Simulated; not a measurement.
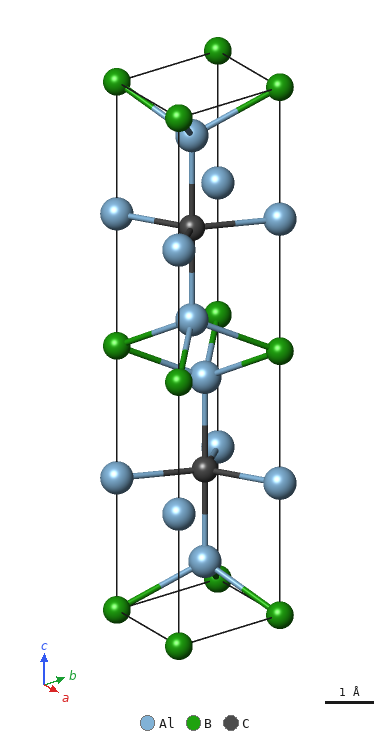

We look at a ball-and-stick model of the crystal slightly off an axis. Atoms at the boundary of the conventional unit cell (the box) are drawn once for each face, edge or corner they touch. Cell: a = 3.50 Å, b = 3.50 Å, c = 11.56 Å, α = 90.00°, β = 90.00°, γ = 120.00°.

Origin of the cell: a structure listed in the Materials Project. Earlier steps of the study may have refined or changed the cell and positions. It was the input of a calculation with the program.

Question: Caption:

Answer: The material is Al3BC. Space group: P6_3/mmc (No. 194). Lattice: primitive hexagonal. In the cell are 6 Al, 2 B, 2 C, which makes 2 formula units. Around each B lie six Al at about 2.2 Å. Each C is bonded to five Al in a trigonal bipyramidal arrangement at about 2.0 Å. Al takes two kinds of site: 4f with three B and one C in a distorted tetrahedral arrangement (about 2.2 Å to B, 2.0 Å to C); 2b with three C in a trigonal planar arrangement at about 2.0 Å. The bonds build a three-dimensional framework.

Theory: DFT LDA, scalar-relativistic, plane waves, PAW. Numerical settings: a plane-wave cutoff of 420 eV, the zone sampled with 12×12×4 points, Gaussian smearing of 0.02 eV, no spin polarisation.

Question: Metal or not?

Answer: A semiconductor at this level, with a gap of 0.44 eV, indirect.

Question: What does a Bader analysis give?

Answer: Al +2.10 to +2.18 e; B -3.31 e; C -3.07 e.

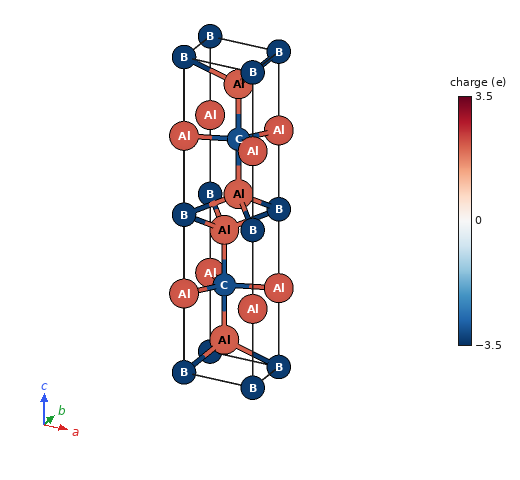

The atoms coloured by those charges. The run's cell of 10 atoms is drawn.

Question: Does this geometry sit at a stationary point of the energy?

Answer: No. The largest force is 0.01 eV/Å. The pressure is -5.6 GPa, so the cell would contract.

Run time: the LDA single point behind this (10 atoms in its input) took 2.5 min on one thread of Arm Neoverse V2, with a peak memory of 0.63 GiB. Launch command: `dft run input.yaml --threads 1 --pin off --max-ram 2560MiB --backend cpu --events-out ev --progress --plain --runs-dir out`. The host was shared with other jobs. The program was a development build.
